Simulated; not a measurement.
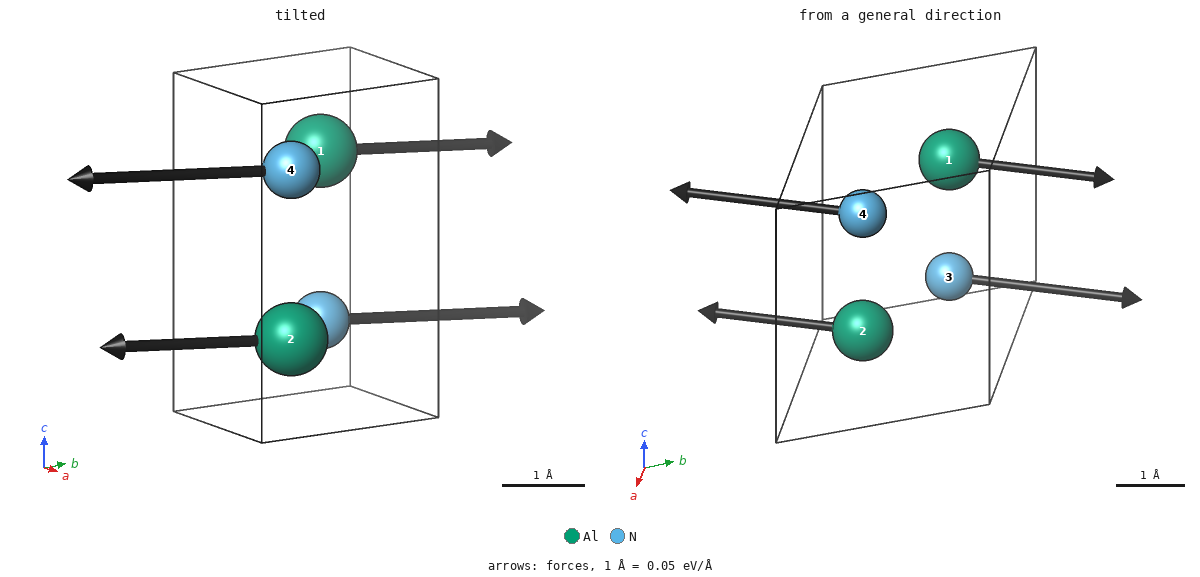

Spheres-only representation of a periodic structure, projected slightly off an axis and from a general direction. The edges of the simulation cell are marked. The arrows are the computed forces on the atoms.

System: AlN. Computational set-up: DFT LDA, scalar-relativistic, plane waves, PAW, 420 eV cutoff, a 9×9×6 mesh of k-points, Gaussian smearing of 0.05 eV, no spin polarisation.

> Is this an equilibrium geometry?

No. The atoms still feel forces of up to about 0.13 eV/Å, above a usual threshold of 0.01 to 0.03 eV/Å.

> Which atom has the biggest force on it?

N3 and N4, about 0.13 eV/Å.

> State the average force for each kind of atom.

Mean magnitudes: about Al 0.1 eV/Å, N 0.13 eV/Å.

The cell started as a structure listed in the Materials Project. The cell was then strained or its atoms displaced on purpose. A calculation with the program used it as input.

Time and hardware: the LDA single point behind this (4 atoms in its input) took 2.4 s of wall time on one thread (processor not recorded). The program was a development build.
